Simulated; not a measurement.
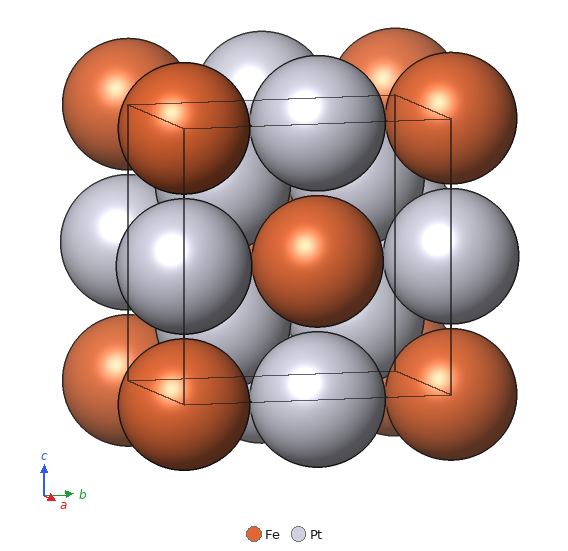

The structure above is drawn in space-filling style and viewed slightly off an axis. Lines trace the edges of the unit cell. Cell: a = 3.89 Å, b = 5.53 Å, c = 5.53 Å, α = 90.00°, β = 90.00°, γ = 90.00°.

The cell started as a structure as deposited in the Crystallography Open Database. Earlier steps of the study, as a rule a relaxation of our own, may have changed the cell and positions, so they can lie some per cent off the listed ones. It was the input of a calculation with the program.

> Explain the picture.

Formula: FePt₃. Strictly the space group is P4/mmm (No. 123, within 0.01 Å). It is a distorted form of a primitive cubic structure, space group Pm-3m (No. 221) within 0.25 Å: Cu₃Au (L1₂) type. Atoms per cell: 8 (2 Fe, 6 Pt). Fe is coordinated by twelve Pt in a cuboctahedral arrangement at about 2.8 Å. Pt bonds to eight Pt and four Fe in a cuboctahedral arrangement (about 2.8 Å to Pt, 2.8 Å to Fe).

Computational set-up: DFT PBE, scalar-relativistic, plane waves, PAW, 420 eV cutoff, k-points about 0.23 Å⁻¹ apart, Gaussian smearing of 0.05 eV, collinear spins.

> Which atoms carry magnetic moments in this run, and how do they order?

The state reached is antiferromagnetic. Sizes: Fe 3.3 μB; net moment 0.0 μB in the run's cell of 8 atoms.

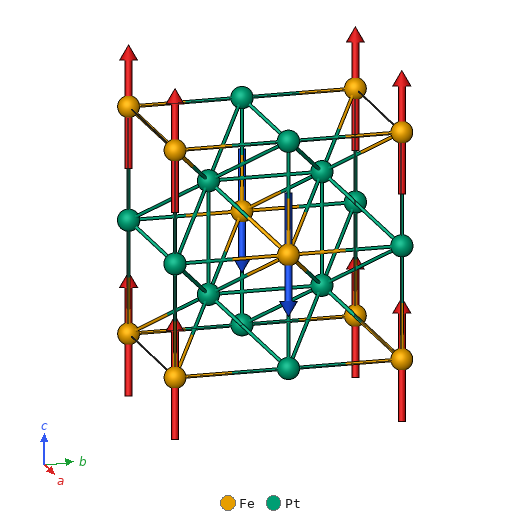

Site moments above 0.25 μB as arrows, small induced ones on non-metal atoms left out (red along the largest or up, blue against, purple across). The run's cell of 8 atoms is drawn in a reduced setting, so axes and origin can differ from the first picture.

> Does it come out as a metal, or with a gap?

A metal: bands cross the Fermi level.

> What does a Bader analysis give?

Fe +0.90 e; Pt -0.30 e.

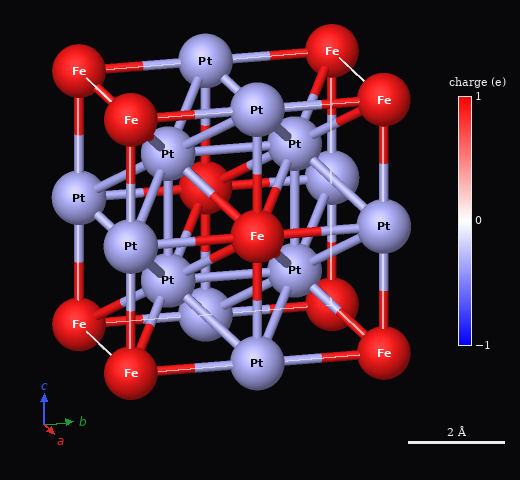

The atoms coloured by those charges. The run's cell of 8 atoms is drawn in a reduced setting, so axes and origin can differ from the first picture.

> Is this an equilibrium geometry for the method given?

Yes. All forces vanish to within 0.01 eV/Å. The pressure is 0.0 GPa, close to zero.

The run behind this (8 atoms in its input, 2 SCF iterations) took 5 min (wall time) on 4 threads of Arm Neoverse V2, with a peak memory of 5.6 GiB. Launch command: `dft run input.yaml --threads 4 --pin off --max-ram 7168MiB --backend cpu --events-out ev --progress --plain --runs-dir out`. The host was shared with other jobs. The program was a development build.
